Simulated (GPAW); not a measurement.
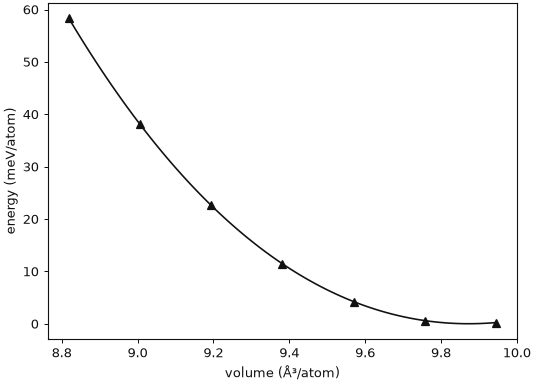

Plotted: energy against volume.

How it was computed, with GPAW 26.7.0: PAW DFT in plane waves, on a grid or in atomic orbitals, no spin polarisation; energies at scaled volumes of the given cell, shape and fractions fixed, counted from the fit's minimum, third-order Birch-Murnaghan fit. Level: RPBE with D3.

**For which of these solids was it computed?**
A. MgO₂, Pa-3 (No. 205)
B. W, Im-3m (No. 229)
C. GaN, F-43m (No. 216)

A, MgO₂: energy from 0.22 meV/atom to 58.34 meV/atom, V0 9.873 Å³/atom, B0 138 GPa. The others give: W, energy from 0.24 meV/atom to 57.20 meV/atom, V0 15.78 Å³/atom, B0 311 GPa; GaN, energy from 0 meV/atom to 108 meV/atom, V0 12.12 Å³/atom, B0 179 GPa.

For GaN, limits of the calculation: the fit and the printed pressures may not fully agree, or the minimum may lie near the end of the range.

For MgO₂, limits of the calculation: coarse k mesh; the atomic fractions, and in a volume scan the shape, are frozen while scaling, which makes layered, chain and framework solids too stiff.

Run times: 3 timed runs behind this (RPBE+D3 equation of state) needed 50 s to 11 min of wall time each, on one thread of various Arm Neoverse and Intel Xeon processors. The hosts were shared with other jobs.
